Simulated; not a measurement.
Single-point calculation, with input and output: TiH2

- system: TiH2 (Fm-3m, 3 atoms in the cell)
- method: DFT PBE, scalar-relativistic, plane waves, PAW, no spin polarisation

The structure derives from an entry of the Crystallography Open Database.

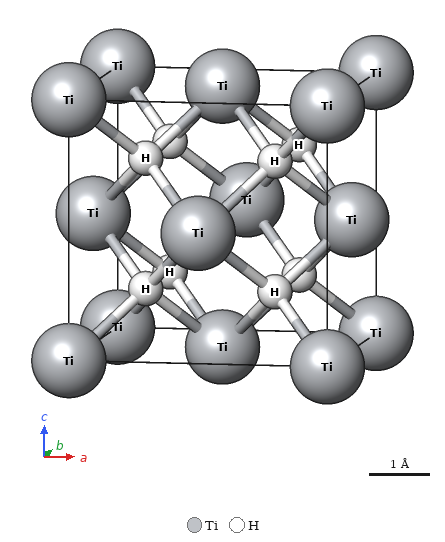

**Figure 1.** The structure (ball-and-stick view of the cell 4 times as large as that of the calculation, set on its symmetry axes, seen slightly off an axis). Near neighbours in the crystal (not all of them lie inside the picture): Ti has 8 H at 1.92 Å; H has 4 Ti at 1.92 Å.

### Summary

| quantity | value |
| --- | --- |
| outcome | converged |
| space group (tolerance 0.01 Å) | Fm-3m (225) |
| electrons treated | 14 |
| free energy | −2532.8884 eV |
| Fermi energy | 11.921 eV |
| gap on the k-point mesh | none (metallic) |
| largest force (length of the vector) | under 0.001 eV/Å |
| hardware | 1 thread of Arm Neoverse V1, 24 GiB of memory available, shared host |
| wall time | 2.1 s |
| peak memory | 0.3 GiB |

### The input
```yaml
crystal:
  lattice:
    - [0.0, 2.2158, 2.2158]
    - [2.2158, 0.0, 2.2158]
    - [2.2158, 2.2158, 0.0]
  atoms:
    - { symbol: Ti, position: [0.0, 0.0, 0.0] }
    - { symbol: H, position: [0.25, 0.25, 0.25] }
    - { symbol: H, position: [0.75, 0.75, 0.75] }
basis:
  ecutwfc: 420
  fft_grid_basis: typed
kpoints:
  mp_grid: { grid: [14, 14, 14] }
hamiltonian:
  xc: pbe
scf:
  occupations: { method: gaussian, width: 0.05 }
  n_extra_bands: 6
output:
  forces: true
  stress: false
  eigenvalues: true
  bader: false
  write_density: false
  volumetric_format: npy
  band_densities:
    - { e_range: [-0.25, 0.25] }
    - { e_range: [-1.2, 0.0] }
    - { e_range: [-10.54, -7.01] }
    - { e_range: [-7.01, -3.51] }
  dos:
    e_range: [-30, 8]
    de: 0.02
    method: { smearing: { sigma: 0.03, scheme: gaussian } }
    projected: { site_lists: { H: [H], Ti: [Ti] } }
checkpoint:
  read: start.run
  write: ck
  compress: false
  write_wavefunctions: false
  write_every: 100000
```

Run as:
```bash
dft run input.yaml --threads 1 --pin off --max-ram 2560MiB --backend cpu --events-out ev --progress --plain --runs-dir out
```

### The program's output
```
scf.n_extra_bands = 6 over 7 filled bands (N_el = 14.0): the run solves 13 bands
Engine: dft, aarch64-unknown-linux-gnu
Pseudopotentials: kind: paw
Pseudopotential: Ti, paw, valence charge 12, recommended cutoff 420 eV (normal), Ti.paw
Pseudopotential: H, paw, valence charge 1, recommended cutoff 420 eV (normal), H.paw
Functional definition: PBE
  parameter kappa = 0.804
  parameter beta = 0.06672455060314922
  exchange = pbe_x(kappa = kappa, mu = beta*pi^2/3)
  correlation = pbe_c(beta = beta)
Crystal: 3 atoms, lattice volume = 21.758 Å³
Basis set: ecut = 420 eV, 411 PW (Γ), exchange–correlation on 48×48×48 points (8 copies of the dense FFT grid, shifted against one another)
Bands: 13, of which v1, the nominal top of the filled ones, is band 7 counted from 1 (6 counted from 0)
Symmetry: 48 space group operations
Space group: Fm-3m (ITA 225), of the structure as read, at distance tolerance 2.8e-5 Å
k-points: 104 of 2744
Non-local potential: Ti, projectors of the file, l = 0: 3, l = 1: 2, l = 2: 3, l = 3: 1
Non-local potential: H, projectors of the file, l = 0: 2, l = 1: 1
PAW form: soft (Blöchl's): semilocal exchange-correlation on the pseudo side does not see the compensation charge
PAW one-centre angular grid: Ti, 590 points (default); XC on 64 Gauss nodes
PAW one-centre angular grid: H, 110 points (default); XC on 64 Gauss nodes
Initial density: read from a saved state, or passed on in memory by an earlier SCF of this step, an earlier step, the calling program or the single point that the run made first
Stability of the state it starts from, as read at its close in the unpolarized treatment: not read negative (Ritz values of 1 − χ₀K, real part plus size of imaginary part, from 0.97 to 1.1, by its mixing steps under the symmetry group of the SCF that read it)
Initial wavefunctions: pseudopotential atomic-orbital guess
Functional: x = pbe(κ = 0.804, μ = 0.2195149727645171), c = pbe(β = 0.06672455060314922)
iter 1 solved again at ethr=1.24e-9 eV; its pass at ethr=3.10e-3 eV (dr2=1.74e-7 eV) is discarded
SCF iter   1: F=—  HF=-2532.888445 eV  |F-HF|=—  |Δ(HF+E_count)|=         —  Δρ=1.34e-6  dr2=1.30e-10  ethr=1.24e-9  ⟨swp⟩=3.0  Hψ=10074  notcnv=0
preconditioner: auto → none  [metal: Δε(μ)=0.023 eV  Ē_g=9.085 eV  σ=0.050 eV  W_gap=0.26  n_scr=8 (ndim 8)  ℏωp=19.5 eV  f_vac=0.000  D(μ)=2.50/eV (n_scr^D=26)]
SCF iter   2: F=-2532.888445 eV  HF=-2532.888445 eV  |F-HF|=2.18e-11  |Δ(HF+E_count)|=  3.05e-11  Δρ=7.05e-7  dr2=3.55e-11  ethr=1.00e-12  ⟨swp⟩=3.3  Hψ=4167  notcnv=0
SCF 1 converged in 2 iterations: F = -2532.888445 eV  dr2 = 3.55e-11
  greatest PAW one-centre occupation: 0.999 electrons in one spin orbital (limit 2), on the Ti atom at site 0 (counted from 0), in its partial waves of l = 0
SCF converged after 2 iterations
Free energy (F): -2532.888445 eV
Harris-Foulkes:  -2532.888445 eV  (|F-HF|=2.18e-11)
Internal energy: -2532.885319 eV  (E = F + TS)
E sigma→0 (E₀):  -2532.886882 eV
Entropy (-TS):   -0.003126 eV (-1.042 meV/atom)
Fermi energy:    11.921055 eV
--- Per-component energies (eV) ---
  E_band       = -174.915552
  E_kinetic    = 302.274914
  E_local      = -884.463159  (includes V_loc(G=0)·N_el)
  E_nonlocal   = 10.439697
  E_hartree    = 358.201007
  E_xc         = -117.153946
  E_vxc        = -147.569407  (∫ρ·V_xc dr)
  E_paw        = -1048.575253  (= ΣΔE_a)
  E_vpaw       = -171.997516  (= ΣTr[D̂ρ^β])
  E_aug_tail   = -0.002123  (compensation charges beyond the density's cutoff)
  E_ewald      = -1153.606456
  E_smearing   = -0.003126  (= −TS)
  E_closure    = -0.000000  (closes the sum)
  Σ components = -2532.888445   (vs F -2532.888445, Δ=0.00e0)
--- Forces (eV/Å), atoms counted from 1 ---
  atom   1  Ti    -0.00000000    -0.00000000    -0.00000000
  atom   2  H      0.00000000     0.00000000    -0.00000000
  atom   3  H     -0.00000000     0.00000000    -0.00000000
  max |Σ_I F_I| component: 2.89e-19 eV/Å
--- Band table (eV; the first three rows and the last of 104) ---
  k-point 0: bands = ["-45.3170", "-21.3999", "-21.3999", "-21.3999", "1.4053", "11.6581", "11.6581", "11.6581", "12.3921", "13.4077", "13.4077", "26.0697", "27.8468"]
  k-point 1: bands = ["-45.3142", "-21.4198", "-21.4023", "-21.4023", "1.5310", "10.6823", "11.7097", "11.7097", "13.3756", "13.3756", "13.4537", "24.9985", "27.8447"]
  k-point 2: bands = ["-45.3065", "-21.4753", "-21.4092", "-21.4092", "1.8956", "9.5531", "11.8369", "11.8369", "13.3149", "13.3149", "14.8033", "23.4128", "26.9155"]
  k-point 103: bands = ["-45.2424", "-21.6837", "-21.6279", "-21.5329", "6.2133", "6.3680", "9.7976", "12.9733", "14.3215", "15.4638", "16.2616", "18.2450", "19.4721"]
--- Band densities, each state counted as filled ---
  window                                       electrons  max residual (eV)  cut levels
  e_range: [-0.25, 0.25]                        0.827988             1.3e-5           0
  e_range: [-1.2, 0]                            1.117347             2.1e-6           0
  e_range: [-10.54, -7.01]                      1.009475             1.7e-6           0
  e_range: [-7.01, -3.51]                       2.867347             2.2e-6           0
```
